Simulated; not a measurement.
## Single-point calculation, with input and output: TaP

System: TaP (4 atoms in the cell).
Method: DFT PBE, scalar-relativistic, plane waves, PAW, no spin polarisation.

The structure derives from a Materials Project entry. Figures and captions count atoms from 1; the log counts them from 0 in places.

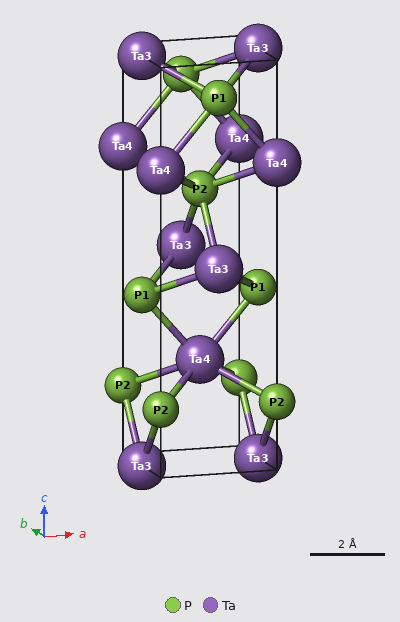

Fig. 1: The structure as given in the input (ball-and-stick view of the cell 2 times as large as that of the calculation, set on its symmetry axes, seen slightly off an axis; atoms are numbered from 1 in the order of the input). Near neighbours in the crystal (not all of them lie inside the picture): P has 6 Ta at 2.53 to 2.54 Å; Ta has 6 P at 2.53 to 2.54 Å.

### Input file
```yaml
crystal:
  lattice:
    - [-1.662499313, 1.662499313, 5.700695536]
    - [1.662499313, -1.662499313, 5.700695536]
    - [1.662499313, 1.662499313, -5.700695536]
  atoms:
    - { symbol: P, position: [0.91641757, 0.41641757, 0.5] }
    - { symbol: P, position: [0.16641757, 0.16641757, 0.0] }
    - { symbol: Ta, position: [0.49958442, 0.99958442, 0.5] }
    - { symbol: Ta, position: [0.74958442, 0.74958442, 0.0] }
basis:
  ecutwfc: 420
  ecutrho_ratio: 4
kpoints:
  mp_grid: { grid: [14, 14, 14] }
hamiltonian:
  xc: pbe
scf:
  occupations: { method: gaussian, width: 0.05 }
output:
  forces: true
  stress: true
  eigenvalues: true
```

Hardware: 8 threads of Arm Neoverse V2, 24 GiB of memory available, shared host.

Launch command:
```bash
dft run input.yaml --threads 8 --pin off --max-ram 15360MiB --backend cpu --events-out ev --progress --plain --runs-dir out
```

### The program's output
```
basis.fft_grid_basis auto: the FFT boxes are laid along the combinations [[1, 0, 1], [0, 1, 1], [0, 0, 1]] of the cell's own vectors, 3.325, 3.325 and 6.167 Å long. The dense box has 24×24×45 points. Along the cell's own vectors, as sized, it would have 45×45×45, 3.52 times as many. Of the 8 symmetry operations that the crystal satisfies within crystal.symmetry.tolerance (time reversal apart; of a slab, those that keep its plane) the dense box along the cell's own vectors carries 8, and the one as laid loses 6 of those. basis.fft_grid_basis: typed keeps the cell's own vectors: state it where this run's energies or levels are differenced outside the engine with another run's, or held beside a run that keeps those vectors.
Engine: dft, aarch64-unknown-linux-gnu
Pseudopotentials: kind: paw
Pseudopotential: P, paw, valence charge 5, recommended cutoff 420 eV (normal), P.paw
Pseudopotential: Ta, paw, valence charge 13, recommended cutoff 420 eV (normal), Ta.paw
Functional definition: PBE
  parameter kappa = 0.804
  parameter beta = 0.06672455060314922
  exchange = pbe_x(kappa = kappa, mu = beta*pi^2/3)
  correlation = pbe_c(beta = beta)
Crystal: 4 atoms, lattice volume = 63.025 Å³
Basis set: ecut = 420 eV, 1215 PW (Γ), FFT grids on a1+a3, a2+a3, a3, exchange–correlation on 48×48×90 points (8 copies of the dense FFT grid, shifted against one another)
Bands: 22, of which v1, the nominal top of the filled ones, is band 18 counted from 1 (17 counted from 0)
Symmetry: 8 space group operations
Space group: I41md (ITA 109), of the structure as read, at distance tolerance 4.0e-5 Å
k-points: 244 of 2744 (time reversal used)
Non-local potential: P, projectors of the file, l = 0: 2, l = 1: 2, l = 2: 2
Non-local potential: Ta, projectors of the file, l = 0: 3, l = 1: 2, l = 2: 2, l = 3: 1
PAW form: soft (Blöchl's): semilocal exchange-correlation on the pseudo side does not see the compensation charge
PAW one-centre angular grid: P, 110 points (default); XC on 64 Gauss nodes
PAW one-centre angular grid: Ta, 590 points (default); XC on 64 Gauss nodes
Initial density: superposition of atomic densities (neutral atoms: chi_scale 0, normalization atom), corrected by the library's trained network
Initial wavefunctions: pseudopotential atomic-orbital guess
Functional: x = pbe(κ = 0.804, μ = 0.2195149727645171), c = pbe(β = 0.06672455060314922)
SCF iter   1: F=—  HF=-21379.710352 eV  |F-HF|=—  |Δ(HF+E_count)|=         —  Δρ=8.10e-3  dr2=3.53e-2  ethr=1.77e-3  ⟨swp⟩=6.0  Hψ=27563  notcnv=0
preconditioner: auto → Kerker (q_TF=auto, 2.485 Å⁻¹)  [metal: Δε(μ)=0.016 eV  Ē_g=7.235 eV  σ=0.050 eV  W_gap=0.18  n_scr=12 (ndim 8)  ℏωp=20.9 eV  f_vac=0.000  D(μ)=0.35/eV (n_scr^D=0)]
SCF iter   2: F=—  HF=-21379.706827 eV  |F-HF|=—  |Δ(HF+E_count)|=   3.53e-3  Δρ=4.31e-3  dr2=7.85e-3  ethr=9.80e-5  ⟨swp⟩=1.1  Hψ=7362  notcnv=0
SCF iter   3: F=—  HF=-21379.706831 eV  |F-HF|=—  |Δ(HF+E_count)|=   4.07e-6  Δρ=9.03e-4  dr2=3.71e-4  ethr=2.18e-5  ⟨swp⟩=2.1  Hψ=7118  notcnv=0
SCF iter   4: F=—  HF=-21379.706837 eV  |F-HF|=—  |Δ(HF+E_count)|=   6.10e-6  Δρ=1.26e-4  dr2=1.15e-5  ethr=1.03e-6  ⟨swp⟩=2.3  Hψ=7682  notcnv=0
SCF iter   5: F=—  HF=-21379.706835 eV  |F-HF|=—  |Δ(HF+E_count)|=   2.25e-6  Δρ=2.21e-5  dr2=2.80e-7  ethr=3.20e-8  ⟨swp⟩=2.0  Hψ=7692  notcnv=0
SCF iter   6: F=-21379.706835 eV  HF=-21379.706835 eV  |F-HF|=2.32e-9  |Δ(HF+E_count)|=   5.63e-8  Δρ=3.77e-6  dr2=8.84e-9  ethr=2.78e-10  ⟨swp⟩=5.2  Hψ=23660  notcnv=0
SCF 1 converged in 6 iterations: F = -21379.706835 eV  dr2 = 8.84e-9
  greatest PAW one-centre occupation: 0.999 electrons in one spin orbital (limit 2), on the Ta atom at site 3 (counted from 0), in its partial waves of l = 0
SCF converged after 6 iterations
Free energy (F): -21379.706835 eV
Harris-Foulkes:  -21379.706835 eV  (|F-HF|=2.32e-9)
Internal energy: -21379.706348 eV  (E = F + TS)
E sigma→0 (E₀):  -21379.706592 eV
Entropy (-TS):   -0.000488 eV (-0.122 meV/atom)
Fermi energy:    16.034873 eV
--- Per-component energies (eV) ---
  E_band       = -210.159052
  E_kinetic    = 880.274860
  E_local      = -1407.406715  (includes V_loc(G=0)·N_el)
  E_nonlocal   = 96.320873
  E_hartree    = 499.268743
  E_xc         = -564.416747
  E_vxc        = -535.696027  (∫ρ·V_xc dr)
  E_paw        = -17932.575212  (= ΣΔE_a)
  E_vpaw       = -242.188079  (= ΣTr[D̂ρ^β])
  E_aug_tail   = 0.000315  (compensation charges beyond the density's cutoff)
  E_ewald      = -2951.172464
  E_smearing   = -0.000488  (= −TS)
  E_closure    = 0.000000  (closes the sum)
  Σ components = -21379.706835   (vs F -21379.706835, Δ=0.00e0)
--- Forces (eV/Å), atoms counted from 1 ---
  atom   1  P      0.00000000     0.00000000     0.01005965
  atom   2  P     -0.00000000    -0.00000000     0.01005965
  atom   3  Ta     0.00000000     0.00000000    -0.01005554
  atom   4  Ta    -0.00000000     0.00000000    -0.01005554
  max |Σ_I F_I| component: 8.21e-6 eV/Å
--- Stress (GPa, compression-positive) ---
        1.930183       0.000000      -0.000000
        0.000000       1.930183      -0.000000
       -0.000000      -0.000000       1.199197
  P = ⅓ Tr σ = 1.6865 GPa (16.865 kbar)
--- Band table (eV; the first three rows and the last of 244) ---
  k-point 0: bands = ["-51.9823", "-51.9667", "-18.6792", "-18.5306", "-18.5306", "-18.3896", "-18.3896", "-18.3505", "2.3245", "5.1075", "8.9816", "12.6481", "13.4938", "13.4938", "13.5381", "14.0492", "14.3971", "14.3971", "17.0882", "18.0347", "18.6123", "19.2007"]
  k-point 1: bands = ["-51.9814", "-51.9662", "-18.6736", "-18.5425", "-18.5396", "-18.4021", "-18.3986", "-18.3491", "2.4775", "5.1703", "9.0594", "12.3972", "13.2728", "13.4245", "13.4318", "13.8465", "14.4496", "14.6330", "16.8121", "17.5989", "18.7810", "18.8322"]
  k-point 2: bands = ["-51.9788", "-51.9648", "-18.6596", "-18.5747", "-18.5625", "-18.4329", "-18.4233", "-18.3494", "2.9139", "5.3200", "9.3375", "11.7867", "12.6180", "12.8290", "12.9723", "14.0280", "14.8719", "15.0023", "16.4011", "16.7302", "18.4616", "19.2234"]
  k-point 243: bands = ["-51.9745", "-51.9745", "-18.5366", "-18.5366", "-18.5174", "-18.5174", "-18.3834", "-18.3834", "3.4213", "3.4213", "11.4253", "11.4253", "12.9955", "12.9955", "13.0321", "13.0321", "15.1191", "15.1191", "17.5247", "17.5247", "18.8241", "18.8241"]
```

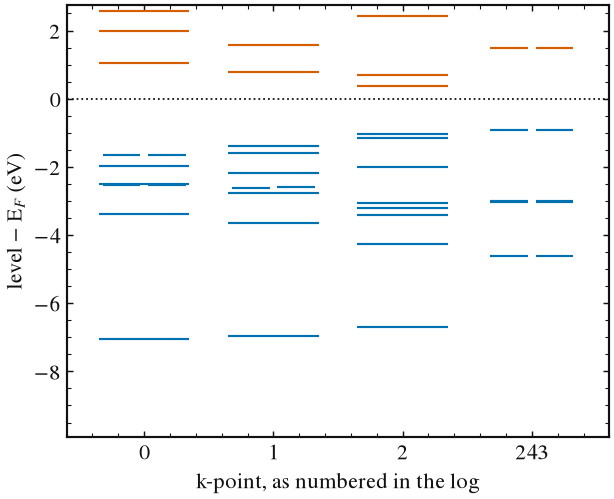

Fig. 2: Kohn–Sham levels near the Fermi level (dotted) at the few k-points that the log prints; levels within 0.02 eV of each other stand side by side. The system is metallic on the full mesh.

### Key numbers

- outcome: converged
- space group (tolerance 0.01 Å): I4₁md (109)
- electrons treated: 36
- free energy: −21379.7068 eV
- Fermi energy: 16.035 eV
- gap on the k-point mesh: none (metallic)
- pressure: 1.69 GPa
- largest force (length of the vector): 0.010 eV/Å
- wall time: 3.2 s (CPU time 25 s)
- peak memory: 0.61 GiB

### Remarks

Spin–orbit coupling is left out, which matters for Ta.
